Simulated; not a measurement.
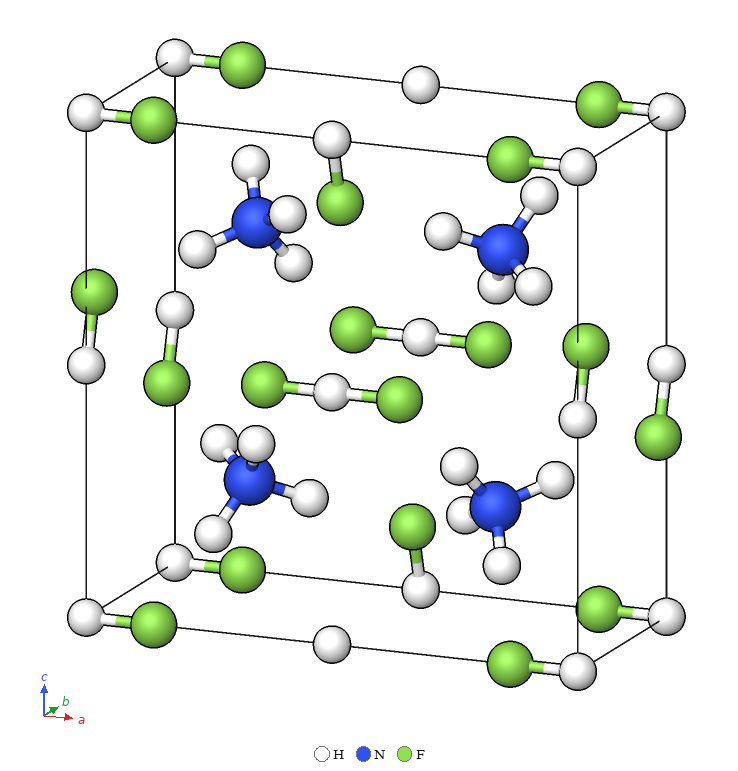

An orthographic ball-and-stick view of the structure, slightly off an axis. The conventional unit cell is drawn as a box. Cell: a = 8.299 Å, b = 3.551 Å, c = 8.133 Å, α = 90.00°, β = 90.00°, γ = 90.00°.

What can be read from this drawing?

- The stoichiometry is H₅NF₂.
- Its lattice is primitive orthorhombic, its space group Pmna (No. 53).
- One cell contains 20 H, 4 N, 8 F, 32 atoms in all.
- By contacts within bonding range, the coordination numbers are H 1 to 2 (mean 1.2), N 4 and F 1.

The cell started as a structure listed in the Materials Project. Earlier steps of the study may have refined or changed the cell and positions. A calculation with the program used it as input.

Cost: a run of the calculation behind this (32 atoms in its input) took 21 s (wall time) on one thread of Arm Neoverse V2. The host was shared with other jobs. The program was a development build.
